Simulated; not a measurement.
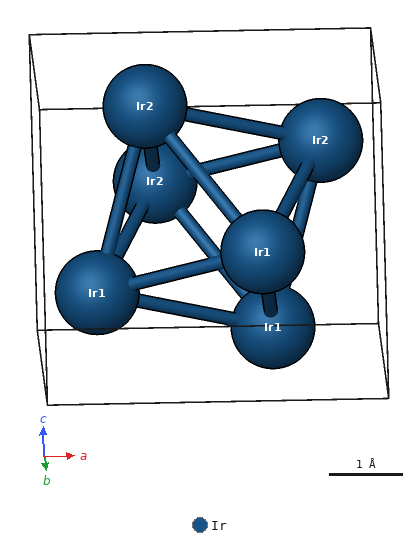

The structure as given in the input (ball-and-stick view of the cell 2 times as large as that of the calculation, set on its symmetry axes, seen at an oblique angle; atoms are numbered from 1 in the order of the input). Near neighbours in the crystal (not all of them lie inside the picture): Ir has 12 Ir at 2.67 to 2.74 Å.

# Ir: a failed or faulty run and its cure

System: Ir (C2/m, 2 atoms in the cell, total charge −4).
Method of the first run: DFT, PBEsol, plane waves, PAW, no spin polarisation.

The structure derives from a Materials Project entry. Some settings of this run were made unusual or wrong on purpose. Text and figures count atoms from 1; the logs count them from 0 in places.

## Input, the first run
```yaml
crystal:
  lattice:
    - [2.7190554922, 0.0, 0.0]
    - [-1.3595277461, 2.3547711306, 0.0294346391]
    - [0.0, 0.0550991631, 4.4079330487]
  atoms:
    - { symbol: Ir, position: [0.6666666667, 0.3333333333, 0.75] }
    - { symbol: Ir, position: [0.3333333333, 0.6666666667, 0.25] }
basis:
  ecutwfc: 420
kpoints:
  mp_grid: { grid: [24, 24, 14] }
hamiltonian:
  xc: pbesol
scf:
  occupations: { method: gaussian, width: 0.15 }
  max_iter: 50
output:
  forces: true
  eigenvalues: true
  stress: true
total_charge: -4
```

Launched with:
```bash
dft run input.yaml --threads 1 --pin off --max-ram 2560MiB --backend cpu --events-out ev --progress --plain --runs-dir out
```

Hardware: 1 thread of Intel Xeon (Sapphire Rapids), 192 GiB of memory available, shared host.

## Output, shortened to warnings, some set-up lines, iterations and results (the first run)
```
Basis set: ecut = 420 eV, 557 PW (Γ), exchange–correlation on 40×40×60 points (8 copies of the dense FFT grid, shifted against one another)
Symmetry: 4 space group operations
k-points: 2114 of 8064
Initial density: superposition of atomic densities (neutral atoms scaled as one to the charged cell's electrons: chi_scale 0, normalization atom), corrected by the library's trained network
[...]
SCF iter   1: F=—  HF=-23499.690536 eV  |F-HF|=—  |Δ(HF+E_count)|=         —  Δρ=3.36e-1  dr2=2.80e1  ethr=1.77e-3  ⟨swp⟩=5.0  Hψ=218037  notcnv=0
SCF iter   2: F=—  HF=-23491.098430 eV  |F-HF|=—  |Δ(HF+E_count)|=    8.59e0  Δρ=1.54e-1  dr2=6.15e0  ethr=1.77e-3  ⟨swp⟩=3.0  Hψ=120681  notcnv=0  defer=197
SCF iter   3: F=—  HF=-23489.054094 eV  |F-HF|=—  |Δ(HF+E_count)|=    2.04e0  Δρ=1.28e-2  dr2=2.40e-2  ethr=1.77e-3  ⟨swp⟩=3.2  Hψ=112033  notcnv=0  defer=231
SCF iter   4: F=—  HF=-23489.076253 eV  |F-HF|=—  |Δ(HF+E_count)|=   2.22e-2  Δρ=2.09e-3  dr2=1.11e-3  ethr=6.31e-5  ⟨swp⟩=2.8  Hψ=90435  notcnv=0  defer=218
SCF iter   5: F=—  HF=-23489.075968 eV  |F-HF|=—  |Δ(HF+E_count)|=   2.85e-4  Δρ=6.20e-4  dr2=8.71e-5  ethr=2.92e-6  ⟨swp⟩=2.3  Hψ=71948  notcnv=0  defer=218
SCF iter   6: F=—  HF=-23489.075954 eV  |F-HF|=—  |Δ(HF+E_count)|=   1.32e-5  Δρ=6.00e-5  dr2=7.81e-7  ethr=2.29e-7  ⟨swp⟩=2.6  Hψ=69321  notcnv=0  defer=218
SCF iter   7: F=-23489.075954 eV  HF=-23489.075954 eV  |F-HF|=8.25e-9  |Δ(HF+E_count)|=   2.43e-7  Δρ=1.01e-5  dr2=1.90e-8  ethr=2.63e-10  ⟨swp⟩=6.0  Hψ=222667  notcnv=0
SCF 1 converged in 7 iterations: F = -23489.075954 eV  dr2 = 1.90e-8
SCF converged after 7 iterations
Free energy (F): -23489.075954 eV
Harris-Foulkes:  -23489.075954 eV  (|F-HF|=8.25e-9)
Internal energy: -23489.069421 eV  (E = F + TS)
E sigma→0 (E₀):  -23489.072688 eV
Entropy (-TS):   -0.006533 eV (-3.266 meV/atom)
Fermi energy:    29.080731 eV
--- Per-component energies (eV) ---
  E_band       = -16.378914
  E_kinetic    = 1393.496073
  E_local      = -2182.144224  (includes V_loc(G=0)·N_el)
  E_nonlocal   = 185.243295
  E_hartree    = 881.640573
  E_xc         = -591.213095
  E_vxc        = -675.219298  (∫ρ·V_xc dr)
  E_paw        = -18202.828796  (= ΣΔE_a)
  E_vpaw       = -501.031580  (= ΣTr[D̂ρ^β])
  E_aug_tail   = 0.000113  (compensation charges beyond the density's cutoff)
  E_ewald      = -4973.793930
  E_core_change = 0.530570  (= ΣΔE_core)
  E_smearing   = -0.006533  (= −TS)
  E_closure    = 0.000000  (closes the sum)
  E_deformation_potential = -131.514039  (in the stress; not in F)
  Σ components = -23489.075954   (vs F -23489.075954, Δ=0.00e0)
--- Forces (eV/Å), atoms counted from 1 ---
  atom   1  Ir     0.00000000     0.01215900    -0.00089038
  atom   2  Ir     0.00000000    -0.01215900     0.00089038
  max |Σ_I F_I| component: 0.00e0 eV/Å
--- Stress (GPa, compression-positive) ---
       13.544720       0.000000       0.000000
        0.000000      13.533765      -1.967781
        0.000000      -1.967781      32.507457
  P = ⅓ Tr σ = 19.8620 GPa (198.620 kbar)
```

**What went wrong, and how is the input to be mended?**

A setting was made wrong on purpose: a charge that the system can't hold (`total_charge`). So large a charge makes the cell unphysical, and its energy depends on the uniform background. The run converged all the same; its numbers are those of the faulty input and shouldn't be used.

A run of the same system that converges differs from this input as follows (lines with − go, lines with + come):
```diff
-  max_iter: 50
-total_charge: -4
```

## Output, shortened to warnings, some set-up lines, iterations and results (the second run)
```
Basis set: ecut = 420 eV, 557 PW (Γ), exchange–correlation on 40×40×60 points (8 copies of the dense FFT grid, shifted against one another)
Symmetry: 4 space group operations
k-points: 2114 of 8064
Initial density: superposition of atomic densities (neutral atoms: chi_scale 0, normalization atom), corrected by the library's trained network
[...]
SCF iter   1: F=—  HF=-23597.919452 eV  |F-HF|=—  |Δ(HF+E_count)|=         —  Δρ=1.07e-2  dr2=1.63e-2  ethr=1.77e-3  ⟨swp⟩=4.5  Hψ=167603  notcnv=0
SCF iter   2: F=—  HF=-23597.918921 eV  |F-HF|=—  |Δ(HF+E_count)|=   5.32e-4  Δρ=6.05e-3  dr2=5.24e-3  ethr=4.81e-5  ⟨swp⟩=1.6  Hψ=70386  notcnv=0
SCF iter   3: F=—  HF=-23597.918399 eV  |F-HF|=—  |Δ(HF+E_count)|=   5.21e-4  Δρ=3.32e-4  dr2=1.58e-5  ethr=1.54e-5  ⟨swp⟩=2.0  Hψ=62353  notcnv=0
SCF iter   4: F=—  HF=-23597.918424 eV  |F-HF|=—  |Δ(HF+E_count)|=   2.51e-5  Δρ=6.46e-5  dr2=6.61e-7  ethr=4.66e-8  ⟨swp⟩=2.0  Hψ=63900  notcnv=0
SCF iter   5: F=-23597.918424 eV  HF=-23597.918424 eV  |F-HF|=9.44e-9  |Δ(HF+E_count)|=   1.65e-7  Δρ=1.01e-5  dr2=1.55e-8  ethr=1.95e-9  ⟨swp⟩=2.7  Hψ=82537  notcnv=0
SCF iter   6: F=-23597.918424 eV  HF=-23597.918424 eV  |F-HF|=7.79e-10  |Δ(HF+E_count)|=   4.56e-9  Δρ=2.23e-6  dr2=1.13e-9  ethr=4.55e-11  ⟨swp⟩=1.8  Hψ=146264  notcnv=0
SCF 1 converged in 6 iterations: F = -23597.918424 eV  dr2 = 1.13e-9
SCF converged after 6 iterations
Free energy (F): -23597.918424 eV
Harris-Foulkes:  -23597.918424 eV  (|F-HF|=7.79e-10)
Internal energy: -23597.891910 eV  (E = F + TS)
E sigma→0 (E₀):  -23597.905167 eV
Entropy (-TS):   -0.026515 eV (-13.257 meV/atom)
Fermi energy:    25.874417 eV
--- Per-component energies (eV) ---
  E_band       = -167.767425
  E_kinetic    = 1247.000594
  E_local      = -2127.476522  (includes V_loc(G=0)·N_el)
  E_nonlocal   = 151.667830
  E_hartree    = 814.879211
  E_xc         = -533.219289
  E_vxc        = -599.681853  (∫ρ·V_xc dr)
  E_paw        = -18177.480478  (= ΣΔE_a)
  E_vpaw       = -469.036164  (= ΣTr[D̂ρ^β])
  E_aug_tail   = 0.000104  (compensation charges beyond the density's cutoff)
  E_ewald      = -4973.793930
  E_core_change = 0.530570  (= ΣΔE_core)
  E_smearing   = -0.026515  (= −TS)
  E_closure    = 0.000000  (closes the sum)
  Σ components = -23597.918424   (vs F -23597.918424, Δ=0.00e0)
--- Forces (eV/Å), atoms counted from 1 ---
  atom   1  Ir     0.00000000     0.01382195    -0.00074785
  atom   2  Ir     0.00000000    -0.01382195     0.00074785
  max |Σ_I F_I| component: 1.73e-18 eV/Å
--- Stress (GPa, compression-positive) ---
       -0.023857       0.000000       0.000000
        0.000000       0.103966      -2.665782
        0.000000      -2.665782       0.782938
  P = ⅓ Tr σ = 0.2877 GPa (2.877 kbar)
```

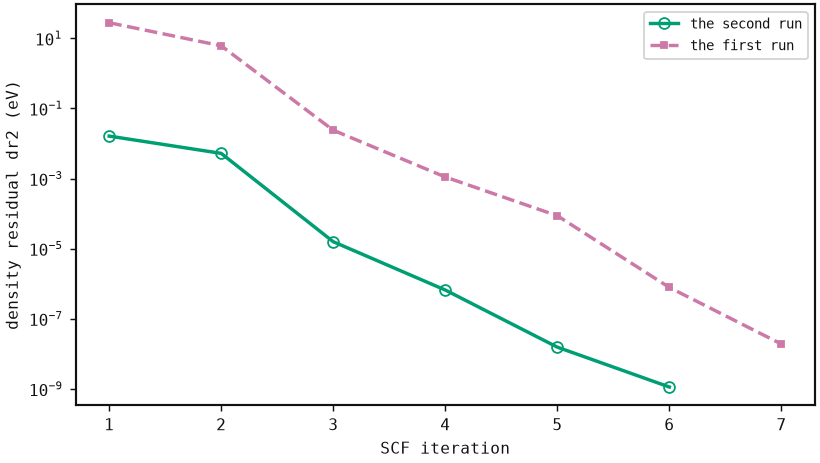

Convergence of the two runs: density residual dr2 against the SCF iteration. The second run takes 6 iterations in all, and the first run takes 7.

## The two runs side by side

| quantity | the first run | the second run |
| --- | --- | --- |
| outcome | converged | converged |
| free energy per atom (eV) | −11744.5380 | −11798.9592 |
| energy per atom, smearing taken to zero (eV) | −11744.5363 | −11798.9526 |
| gap on the mesh (eV) | 0.00 | 0.00 |
| pressure (GPa) | 19.86 | 0.29 |
| largest force (eV/Å) | 0.012 | 0.014 |
| SCF iterations | 7 | 6 |
| irreducible k-points | 2114 | 2114 |
| plane waves at Γ | 557 | 557 |
| wall time (shared host) | 60 s | 36 s |

The total energies belong to different systems, so their difference says nothing on which is more stable or more accurate. The pressure goes from 19.86 to 0.29 GPa. A charged cell is computed with a uniform neutralising background, so its energy and pressure depend on the cell and aren't those of a real crystal. The SCF takes 6 iterations against 7. On the same kind of shared host the second run took about 0.59 times as long.

Notes on the second run: Spin–orbit coupling is left out, which matters for Ir.
